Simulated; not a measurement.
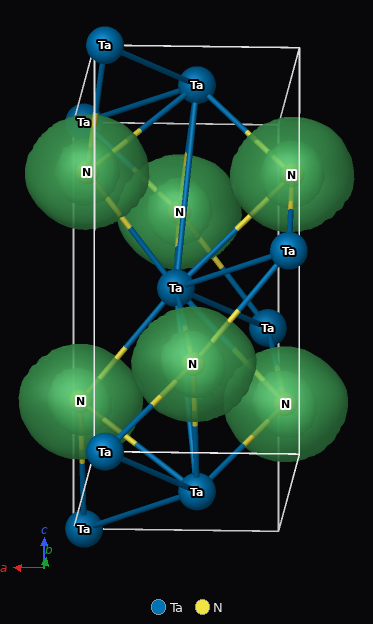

Figure 1: TaN. Isosurface of the ELF at 0.7 (green), seen at an oblique angle. Core shells and regions of very low density are left out. Sticks mark near contacts.

Space group C222₁; a point of a scan over the structure, not its minimum; not relaxed (largest force 1.9 eV/Å); computed pressure about 3 GPa in this cell; PAW files of the earlier set (soft_1).

These are results of an electronic-structure code, DFT PBE, scalar-relativistic, plane waves, PAW, not measurements.

Identify the bonds, lone pairs and shells in this picture.

Answer. The surface consists of four regions wrapped around N (the valence shell of each), counted in one cell of 8 atoms. Any copies at cell faces, edges or corners count once. Profiles from the grid: Ta–N (2.15 Å): the ELF peaks at about 0.85 in the valence shell of N, 0.6 Å from its nucleus, and is about 0.20 at the midpoint: no localised pair shows between them. Ta–Ta (2.92 Å): the ELF is about 0.25 at the midpoint (no shared electron pair shows on this line).

Metal or insulator at this level of theory?

Answer. It has no gap at the Fermi level in this calculation; for some compounds with open d or f shells that is a failure of the functional, or of the magnetic order tried, and not a property.

The PBE single point behind this (4 atoms in its input) took 43 s of wall time on 2 threads of Arm Neoverse N1, with a peak memory of 0.62 GiB. The command was `dft run input.yaml --threads 2 --pin off --max-ram 4096MiB --backend cpu --events-out ev --progress --plain --runs-dir out`. The host was shared, so the time is rough. The program was a development build.
